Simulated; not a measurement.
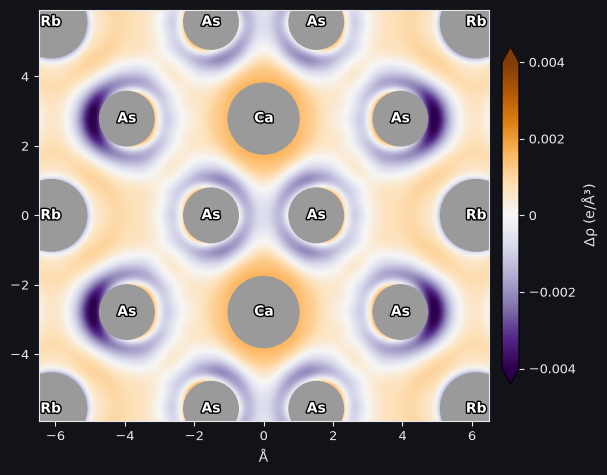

RbCaFe4As4: difference of two self-consistent densities at the same geometry, ρ(PBEsol) − ρ(PBE), on the (11̄0) plane of the conventional cell. Grey discs cover the cores, where the PAW densities can't be compared. Cores are masked to 1.0 Å (Rb), 1.0 Å (Ca), 0.9 Å (Fe) and 0.8 Å (As).

Space group P4/mmm; computed without spin polarisation. The cell comes from a database of computed structures, not from a measurement.

Both runs: unnamed code, scalar-relativistic, plane waves and PAW, same cutoff, k-points and PAW files (made with PBE).

**How does the change of level move the electrons?**

Against PBE, and outside the masked cores, the largest gain lies at the edge of the masked core of Fe, and the largest loss, 0.004 e/Å³, lies 1.1 Å from an arsenic nucleus.
- Bader charges are Rb +0.74, Ca +1.38, Fe +0.16 and As −0.76 to −0.62 e with PBE and Rb +0.74, Ca +1.37, Fe +0.14 and As −0.73 to −0.59 e with PBEsol.
- At this volume the pressure is −1 GPa with PBE and −5 GPa with PBEsol.

Time and hardware: of two timed runs behind this (inputs of 10 atoms), the shorter took 73 s of wall time and the longer 82 s, on 2 threads of Arm Neoverse V1. The hosts were shared, so the times are rough. The program was a development build.
